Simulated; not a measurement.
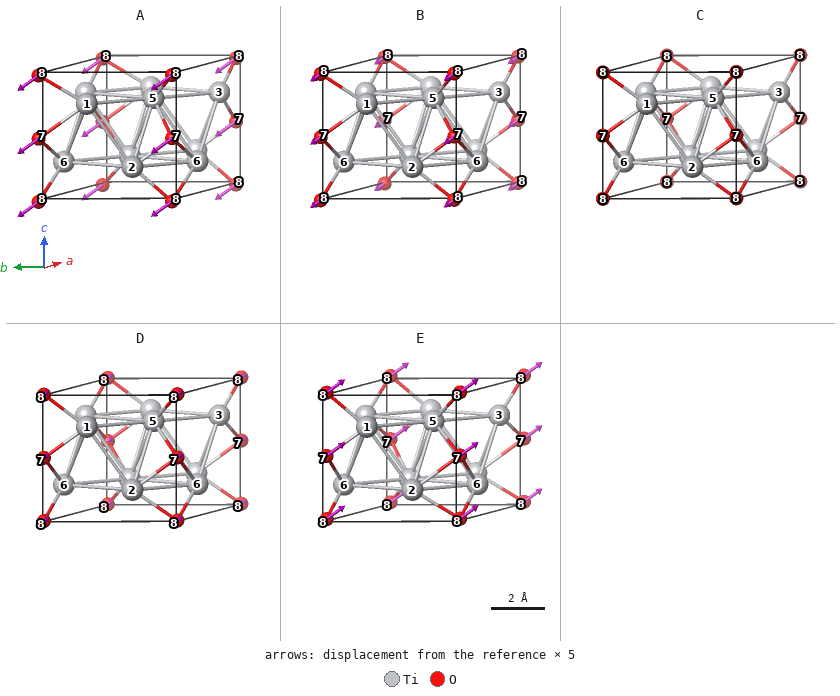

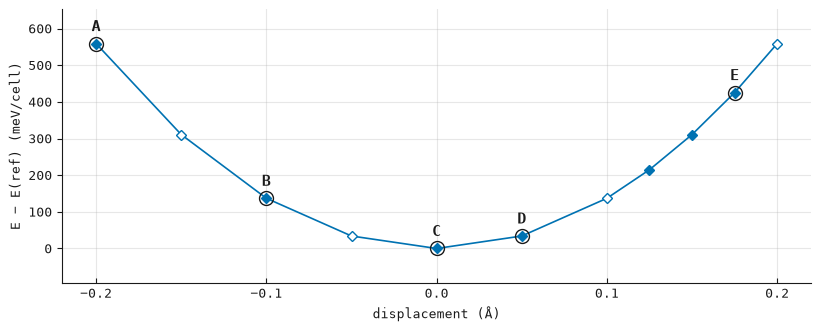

A crystal of Ti$_{3}$O (P6_3/mcm): the whole O sublattice is shifted rigidly, towards the nearest copy of atom 1 (Ti) at 2.061 Å, all else fixed. The lettered frames are marked on the plot. Hollow markers are points alike by symmetry, not computed again. A ball-and-stick model of the cell of the calculation, seen from a free direction. Purple arrows: displacements from the reference.

Theory: DFT PBEsol, scalar-relativistic, plane waves, PAW. (plane-wave cutoff 420 eV; k-point mesh 12 × 12 × 8; occupations gaussian; smearing width 0.15 eV; no spin polarisation). Energies (free energies at the smearing named) are counted from the relaxed crystal.

Read off the main features of the energy profile.

The lowest computed point lies at the displacement 0.00 Å (0 meV/cell). The end points stand at 559 meV/cell (−0.20 Å) and 559 meV/cell (0.20 Å). A fit over the points gives a curvature at zero of about 27 eV/Å² per cell. The well is symmetric. At the highest point the shortest interatomic distance is 1.86 Å, against 2.06 Å in the reference. The distortion takes the space group from P6_3/mcm to Cm.

The computed points:

```tsv
displacement (Å)	E − E(ref) (meV/cell)
−0.200	559
−0.150	311
−0.100	137
−0.050	34
0.000	0
0.050	34
0.100	137
0.125	215
0.150	311
0.175	425
0.200	559
```

Points that are alike by symmetry were computed once.

Time and hardware: 7 of the runs behind this (PBEsol single point; inputs of 8 atoms) took 12 to 60 s of wall time each (median 58 s), on 2 threads of AMD EPYC 7R43 (Zen 3). Launch command: `dft run input.yaml --threads 2 --pin off --max-ram 5120MiB --backend cpu --events-out ev --progress --plain --runs-dir out`. The hosts were shared with other jobs. The program was a development build.
